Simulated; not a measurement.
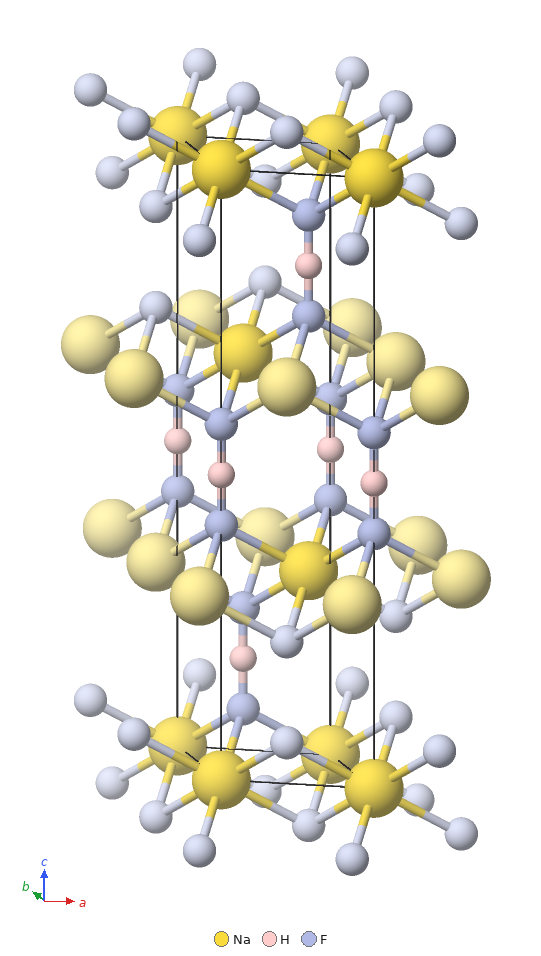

An orthographic ball-and-stick view of the structure, slightly off an axis. One conventional unit cell is framed, with atoms on its boundary repeated. Every bond is drawn to its end, so some atoms lie outside the box, in fainter colours.

NaHF2, delafossite (3R) type, space group R-3m (No. 166), a = 3.474 Å, b = 3.474 Å, c = 13.827 Å, α = 90.00°, β = 90.00°, γ = 120.00°. It goes back to a structure as deposited in the Crystallography Open Database. Earlier steps of the study may have refined or changed the cell and positions. A calculation with the program used it as input.

This one geometry was computed with an electronic-structure code (DFT, plane waves, PAW) at three levels of theory: PBEsol, r2SCAN and PBE+D3(BJ).

Which level gives the highest pressure at this volume, and what does that say about its equilibrium volume?

Answer. Highest: PBEsol (-0.3 GPa) and PBE+D3(BJ) (0.0 GPa), which points to the largest equilibrium volume. Lowest, with the smallest volume: r2SCAN (-1.6 GPa). Levels within 0.5 GPa of each other can't be told apart.

How does the band gap change with the level of theory?

Answer. PBEsol: a gap of 6.89 eV, indirect; PBE+D3(BJ): a gap of 6.94 eV, indirect; r2SCAN: a gap of 7.69 eV, indirect.

Collect the results in a table.

Answer.
| level | cutoff (eV) | k-mesh of the run's cell | gap (eV) | pressure (GPa) |
| --- | --- | --- | --- | --- |
| PBEsol | 420 | 9×9×9 | 6.89 | -0.3 |
| r2SCAN | 500 | 9×9×9 | 7.69 | -1.6 |
| PBE+D3(BJ) | 420 | 9×9×9 | 6.94 | 0.0 |

Gaps are taken on the k-mesh, the band path or extra points of each run.

Wall-clock times with 4 atoms in the input: PBEsol single point, 33 s; PBE+D3(BJ) single point, 35 s; r2SCAN single point, 42 s. They ran on one thread of Intel Xeon Platinum 8488C (Sapphire Rapids). Launch command: `dft run input.yaml --threads 1 --pin off --max-ram 2560MiB --backend cpu --events-out ev --progress --plain --runs-dir out`. Each time covers all that its run computed. The hosts were shared with other jobs. The program was a development build.
